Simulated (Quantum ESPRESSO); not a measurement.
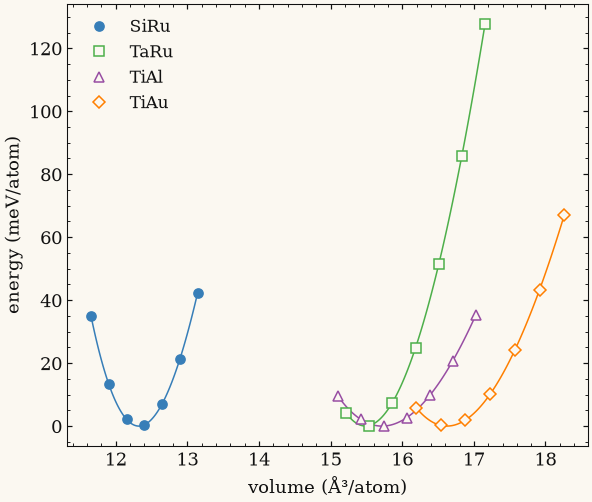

The figure shows the energy against volume, with one curve for each compound, for SiRu, TaRu, TiAl and TiAu (all in space group Pm-3m (No. 221)).

Computed with Quantum ESPRESSO 7.5: plane-wave DFT, no spin polarisation; energies at scaled volumes of the given cell, shape and fractions fixed, counted from the fit's minimum, third-order Birch-Murnaghan fit. Level: PBEsol.

occupations Fermi–Dirac; smearing width 0.05 eV; potentials GBRV 1.5 PBEsol.

Settings that differ: SiRu: density cutoff 4900 eV, wave cutoff 612 eV, k mesh 9×9×9; TaRu: density cutoff 6100 eV, wave cutoff 762 eV, k mesh 8×8×8; TiAl: density cutoff 4900 eV, wave cutoff 612 eV, k mesh 8×8×8; TiAu: density cutoff 4900 eV, wave cutoff 612 eV, k mesh 8×8×8.

### Order the curves by fitted equilibrium volume, smallest first.

SiRu 12.323, TaRu 15.486, TiAl 15.718, TiAu 16.625 Å³/atom.

### Order the curves by fitted bulk modulus, smallest first.

TiAl 118.5, TiAu 159.6, TaRu 272.9, SiRu 279.0 GPa.

Limits of the calculation: spin-orbit coupling left out, heavy elements (TiAu).

Timing: 4 timed runs behind this (PBEsol equation of state; inputs of 2 atoms) needed 32 s to 2.8 min of wall time each, on 2 MPI ranks of various Arm Neoverse and Intel Xeon processors. Launch command: `OMP_NUM_THREADS=1 mpirun -n 2 pw.x -nk 2 -in pw.in > pw.out`. The hosts were shared with other jobs.
